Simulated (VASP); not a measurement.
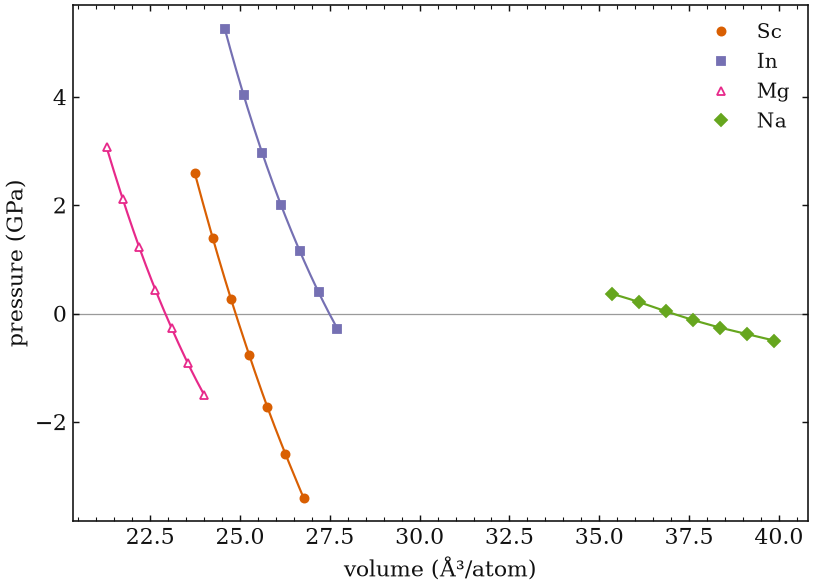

Figure. Pressure against volume, with one curve for each element, for In, Mg, Na and Sc (all in space group I4/mmm (No. 139)).

Settings that differ: Sc: k mesh 10×10×10; In: k mesh 11×11×11; Mg: k mesh 11×11×11; Na: k mesh 10×10×10.

The fitted equilibrium volumes, smallest first, are Mg 22.922, Sc 24.906, In 27.547, Na 37.083 Å³/atom. The fitted bulk moduli, smallest first, are Na 7.7, In 34.6, Mg 35.7, Sc 51.7 GPa. For Sc, the pressure falls from 2.60 GPa at volume 23.74 Å³/atom to −3.40 GPa at 26.77 Å³/atom, and changes sign near 24.88 Å³/atom. For In, the pressure falls from 5.26 GPa at volume 24.57 Å³/atom to −0.28 GPa at 27.71 Å³/atom, and changes sign near 27.49 Å³/atom. For Mg, the pressure falls from 3.07 GPa at volume 21.29 Å³/atom to −1.50 GPa at 24.00 Å³/atom, and changes sign near 22.92 Å³/atom.

Calculation (VASP 6.6.1): plane-wave DFT, no spin polarisation; energies at scaled volumes of the given cell, shape and fractions fixed, counted from the fit's minimum, third-order Birch-Murnaghan fit. Level: PBE.

- occupations: Fermi–Dirac
- smearing width: 0.05 eV
- potentials: VASP PAW PBE potentials, recommended
- wave cutoff: 520 eV

Note: the atomic fractions, and in a volume scan the shape, are frozen while scaling, which makes layered, chain and framework solids too stiff.

Wall times: PBE single point (4 runs), 6.5 to 26 s each; PBE equation of state (28 runs), 6.8 s to 3.4 min each. They ran on one MPI rank of Intel Xeon Platinum 8488C (Sapphire Rapids) or Intel Xeon Platinum 8559C (Emerald Rapids). Launch command: `mpirun -np 1 vasp_std > vasp.out`. The times give a sense of scale, and aren't a controlled comparison. The hosts were shared with other jobs.
